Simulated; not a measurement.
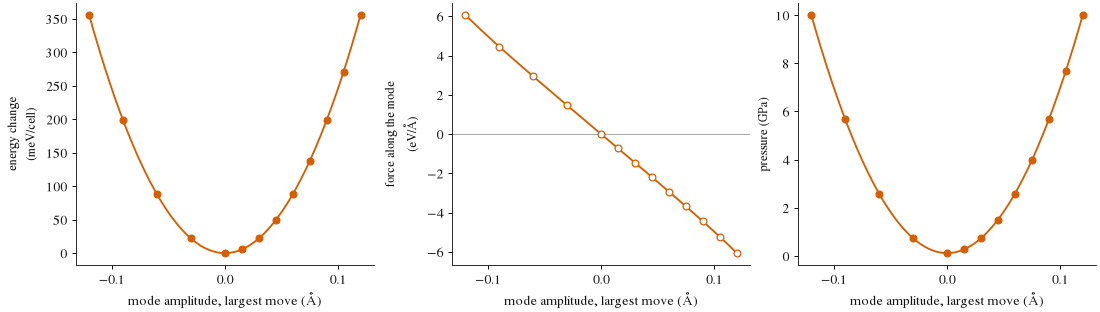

The picture above shows the energy change, force along the mode and pressure against mode amplitude for Rh, space group P6_3/mmc (No. 194).

Structure:
```
CELL_PARAMETERS angstrom
2.68874 0.00000 0.00000
-1.34437 2.32851 0.00000
0.00000 0.00000 4.32902
ATOMIC_POSITIONS crystal
Rh 0.66667 0.33333 0.75000
Rh 0.33333 0.66667 0.25000
```

Displacement pattern for amplitude 1 (x, y, z for each atom, in the order of the cell):
```tsv
atom	x	y	z
Rh1	0.00	0.00	1.00
Rh2	0.00	0.00	-1.00
```

How it was computed, with an electronic-structure code: a normal mode of the cell frozen into a crystal at growing amplitude, by plane-wave density functional theory with PAW datasets, free energies less that of the undisturbed cell, pressure positive in compression; scalar-relativistic. Level: PBEsol, no spin polarisation.

wave cutoff 420 eV; k mesh 24×24×14; occupations Gaussian; smearing width 0.15 eV; k shift (0, 0, 0) (mesh steps); start relaxed.

The points at mode amplitude −0.09, −0.03, 0.06 and 0.12 follow from computed ones by symmetry.

Question: Is the given structure stable along this path?

Answer: Yes: the energy rises on both sides of the starting structure, which is therefore a minimum along this path.

Question: Read off the course of the force along the mode.

Answer: It falls from 6.1 eV/Å at mode amplitude −0.120 Å to −6.1 eV/Å at 0.120 Å, and changes sign near 0.000 Å.

The computed values:

| mode amplitude, largest move (Å) | energy change (meV/cell) | force along the mode (eV/Å) | pressure (GPa) |
| --- | --- | --- | --- |
| −0.120 | 355.7 | 6.1 | 10.004 |
| −0.090 | 198.4 | 4.4 | 5.669 |
| −0.060 | 87.8 | 2.9 | 2.584 |
| −0.030 | 21.9 | 1.5 | 0.736 |
| 0.000 | 0.0 | 0.0 | 0.119 |
| 0.015 | 5.5 | −0.7 | 0.273 |
| 0.030 | 21.9 | −1.5 | 0.736 |
| 0.045 | 49.3 | −2.2 | 1.506 |
| 0.060 | 87.8 | −2.9 | 2.584 |
| 0.075 | 137.4 | −3.7 | 3.971 |
| 0.090 | 198.4 | −4.4 | 5.669 |
| 0.105 | 271.0 | −5.2 | 7.679 |
| 0.120 | 355.7 | −6.1 | 10.004 |

Cost: 9 of the runs behind this (PBEsol single point; inputs of 2 atoms) took 7 to 9.6 s of wall time each (median 8.5 s), on 2 threads of Arm Neoverse V2. Launch command: `dft run input.yaml --threads 2 --pin off --max-ram 5120MiB --backend cpu --events-out ev --progress --plain --runs-dir out`. The hosts were shared, so the times are rough. The program was a development build.
